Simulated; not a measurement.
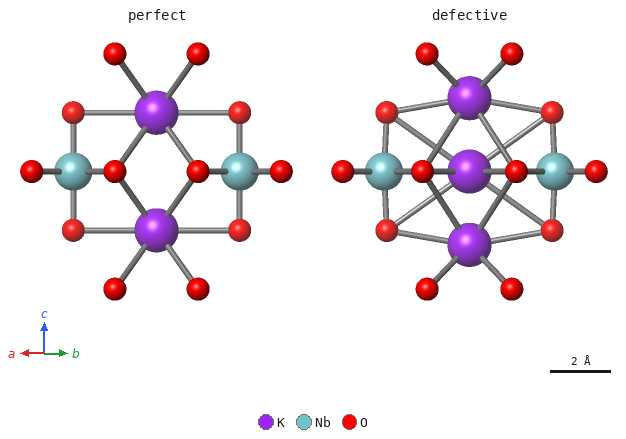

Left: perfect KNbO$_{3}$. Right: the same region with one point defect, after relaxing the atoms in a supercell of 40 sites. Style: ball-and-stick. Shown: the atoms within 4.6 Å of one point, in a slice 5.0 Å thick across the line of sight, along [110].

Level of theory: DFT PBEsol, scalar-relativistic, plane waves, PAW. Settings: plane-wave cutoff 420 eV; k-point mesh 2 × 2 × 2; occupations gaussian; smearing width 0.01 eV; mesh shifted by (0.5, 0.5, 0.5); collinear spin. The cell is small and the k-mesh coarse, so the numbers are rough. The axes drawn are those of the host's conventional cell.

Question: Which defect is it?

Answer: An extra potassium atom is put between the host's atoms (an interstitial).

The charge state of the cell is 0.

Question: How does the lattice respond?

Answer: The K atom starts with 4 O at 1.99 Å, 2 K at 1.99 Å around its place and ends with 4 O at 2.25 Å, 2 K at 2.49 Å. Of the host's atoms, a potassium atom moves furthest from its site, by 0.49 Å. The cell's net moment is 1.00 μB. Relaxing the atoms from the host's sites lowers the energy by 6.95 eV. At a tolerance of 0.02 Å the relaxed supercell has space group P4/mmm.

Wall times, where recorded: PBEsol single point (40 atoms), 3.9 s on 4 threads of Arm Neoverse N1; PBEsol relaxation (41 atoms), 59 s on 4 threads of Arm Neoverse V1. Each time covers all that its run computed. The machines were shared, so the times are rough. The program was a development build.
